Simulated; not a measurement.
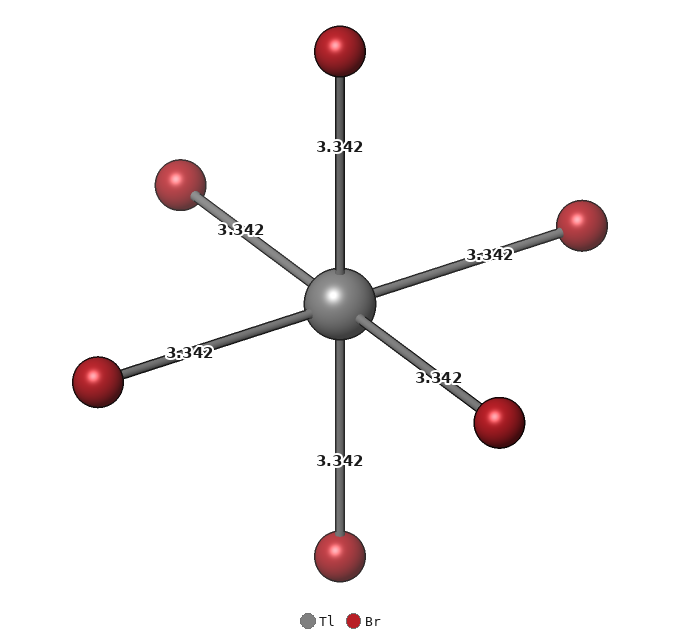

The surroundings of site Tl1 (at 0.000, 0.000, 0.000) in TlBr (Fm-3m), with bond lengths in Å.

The cell is taken from the input geometry of an electronic-structure calculation (not necessarily at equilibrium).

```yaml
crystal:
  lattice:
    - [6.68408, 0.00000, 0.00000]
    - [0.00000, 6.68408, 0.00000]
    - [0.00000, 0.00000, 6.68408]
  atoms:
    - { symbol: Tl, position: [0.00000, 0.00000, 0.00000] }
    - { symbol: Br, position: [0.00000, 0.00000, 0.50000] }
    - { symbol: Tl, position: [0.00000, 0.50000, 0.50000] }
    - { symbol: Br, position: [0.00000, 0.50000, 0.00000] }
    - { symbol: Tl, position: [0.50000, 0.00000, 0.50000] }
    - { symbol: Br, position: [0.50000, 0.00000, 0.00000] }
    - { symbol: Tl, position: [0.50000, 0.50000, 0.00000] }
    - { symbol: Br, position: [0.50000, 0.50000, 0.50000] }
```

Bond valence s = exp((R0 − d)/b), R0 fitted to published crystal structures with b = 0.37 Å; R0 in Å: Tl+–Br 2.649.

**Calculate the bond-valence sum of Tl1 from the bonds drawn.**

6 × 0.154 = 0.92 v.u., against a formal valence of 1: a close match.

**And over the whole structure?**

```json
{"site": "Tl1", "x, y, z": "0.000, 0.000, 0.000", "formal valence": "+1", "bond-valence sum": "0.92", "difference": "-0.08"}
{"site": "Br1", "x, y, z": "0.000, 0.000, 0.500", "formal valence": "−1", "bond-valence sum": "0.92", "difference": "-0.08"}
```

These sums include all anions within 5 Å. The global instability index (root mean square of the differences over all atoms) is 0.08 v.u.: little strain. The cell was not relaxed for this table, and a volume that is off by a few per cent shifts all sums together.

The PBE+D3(BJ) single point behind this (16 atoms in its input) took 6.2 s of wall time on 4 threads (processor not recorded). Launch command: `dft run input.yaml --threads 4 --pin off --max-ram 5120MiB --backend cpu --events-out ev --progress --plain --runs-dir out`. The program was a development build.
